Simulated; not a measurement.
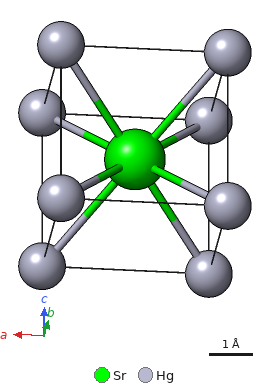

This is the input geometry for a relaxation of a crystal of SrHg (set up in Pm-3m). A ball-and-stick model of the cell of the calculation, seen from a free direction.

Method: DFT PBE, scalar-relativistic, plane waves, PAW.

The input:
```yaml
crystal:
  lattice:
    - [3.96299696, 0.0, 0.0]
    - [0.0, 3.96299696, 0.0]
    - [0.0, 0.0, 3.96299696]
  atoms:
    - { symbol: Sr, position: [0.5, 0.5, 0.5] }
    - { symbol: Hg, position: [0.0, 0.0, 0.0] }
basis:
  ecutwfc: 420
kpoints:
  mp_grid: { grid: [14, 14, 14] }
hamiltonian:
  xc: pbe
scf:
  occupations: { method: gaussian, width: 0.1 }
output:
  forces: true
  stress: true
  eigenvalues: true
relax:
  adjacent_minimum: "off"
  f_tol: 0.01
  max_steps: 80
  cell: { stress_tol: 0.05 }
```

Run as
```bash
dft run input.yaml --threads 1 --pin off --max-ram 2048MiB --backend cpu --events-out ev --progress --plain --runs-dir out
```

Predict the outcome.

After 2 accepted moves (3 points after the start) the energy has fallen by 4.4 meV per atom. All forces vanish by symmetry, so only the cell relaxes. The pressure goes from 1.19 to 0.02 GPa. At 1 point the geometry stayed and the basis and grid were re-selected for the new cell (energy shift of 0.2 meV per atom at most each time). No atom moves by more than 0.005 Å relative to the cell. The drawn cell changes as follows: a = b = c 3.963 → 4.014 Å (+1.3 %); the volume changes by +3.9 %. Some distances before and after: Sr1–Hg2 3.432 → 3.476 Å. The space group stays Pm-3m (No. 221). The run took 30 s on 1 thread of AMD EPYC 7R43 64-Core Processor (Zen 3), with other jobs on the host, peak memory 0.44 GiB.

History of the run:

```tsv
step	E − E(0), meV/atom	pressure, GPa	volume, Å³/atom	note
0	0.00	1.19	31.120	
1	-4.00	0.28	32.035	
2	-4.23	0.02	32.332	
3	-4.40	0.02	32.332	same geometry, new basis
```

The end point in the same view:

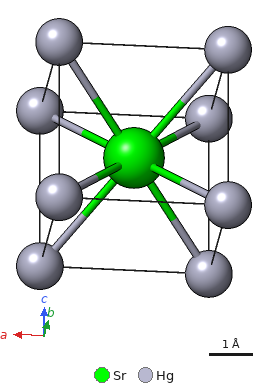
